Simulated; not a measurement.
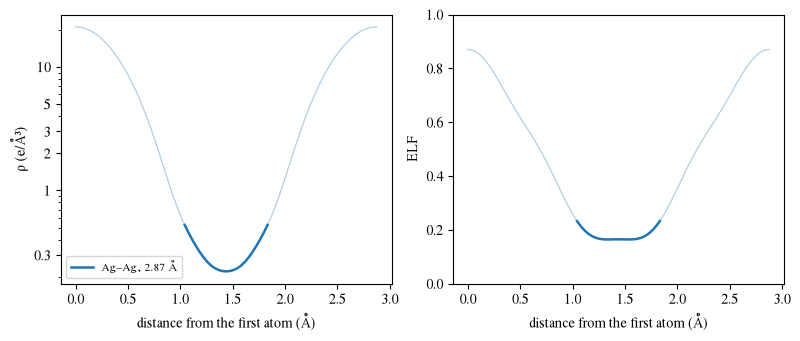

Ag. Valence pseudo-density and electron localisation function along straight lines between neighbouring atoms. Thin, pale parts lie inside the atomic spheres.

Space group R-3m; changed on purpose from its base cell (equal xy, yz and zx shear strains of +1 %, PAW files); computed pressure about 5 GPa in this cell; computed without spin polarisation.

Theory: DFT, PBE, PAW with the program's default frozen-core files, scalar-relativistic.

Core electrons are frozen (PAW), and the valence fields are smoothed inside the atomic spheres.

**What can be read from the curves?**

Ag–Ag (2.87 Å): ρ at the midpoint is about 0.22 e/Å³; the ELF is about 0.15 at the midpoint (no localised pair shows between them).

Run time: the run behind this took 7.6 s of wall time on one thread of Arm Neoverse V1, with a peak memory of 0.39 GiB. The host was shared with other jobs. The program was a development build.
